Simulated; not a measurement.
Take the following structure.

```cif
data_structure
_symmetry_space_group_name_H-M 'P 1'
_symmetry_Int_Tables_number 1
_cell_length_a 5.1589
_cell_length_b 5.1589
_cell_length_c 13.1367
_cell_angle_alpha 90.000
_cell_angle_beta 90.000
_cell_angle_gamma 120.000
_cell_volume 302.78
loop_
_atom_site_label
_atom_site_type_symbol
_atom_site_fract_x
_atom_site_fract_y
_atom_site_fract_z
_atom_site_occupancy
Ga1 Ga 0.00000 0.00000 0.68139 1
Ga2 Ga 0.66667 0.33333 0.36074 1
Ga3 Ga 0.33333 0.66667 0.04010 1
Sb1 Sb 0.33333 0.66667 0.28058 1
Sb2 Sb 0.00000 0.00000 0.92187 1
Sb3 Sb 0.66667 0.33333 0.60123 1
Sb4 Sb 0.33333 0.66667 0.76155 1
Sb5 Sb 0.00000 0.00000 0.44090 1
Sb6 Sb 0.66667 0.33333 0.12026 1
Sb7 Sb 0.33333 0.66667 0.52107 1
Sb8 Sb 0.00000 0.00000 0.20042 1
Sb9 Sb 0.66667 0.33333 0.84171 1
```

### Give a crystallographic description of this input.

The formula is GaSb3. Space group P3m1 (No. 156), lattice primitive hexagonal. The cell has 12 atoms, namely 3 Ga, 9 Sb. Numbers of contacts at bonding distance: Ga 7 to 8 (mean 7.7) and Sb 7 to 8 (mean 7.4).

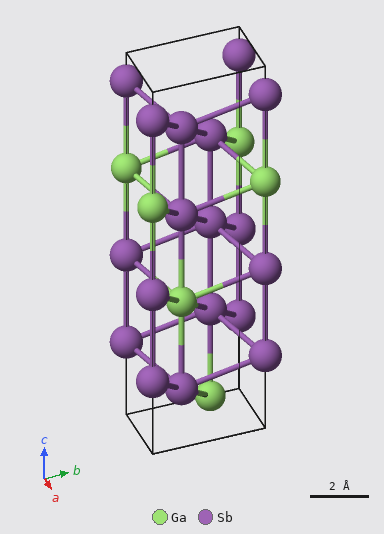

This ball-and-stick model is shown slightly off an axis. The conventional unit cell is outlined; an atom on or near a face, edge or corner is repeated at each equivalent position.

Source of the structure: a structure listed in the Materials Project. The crystal was then opened or pressed together across a cut. The program was used for an electronic-structure calculation on it.

Cost: a run of the PBE+D3(BJ) single point behind this (12 atoms in its input) needed 2.1 min of wall time on 2 threads of Arm Neoverse V1, with a peak memory of 1.4 GiB. The command was `dft run input.yaml --threads 2 --pin off --max-ram 5120MiB --backend cpu --events-out ev --progress --plain --runs-dir out`. The host was shared, so the time is rough. The program was a development build.
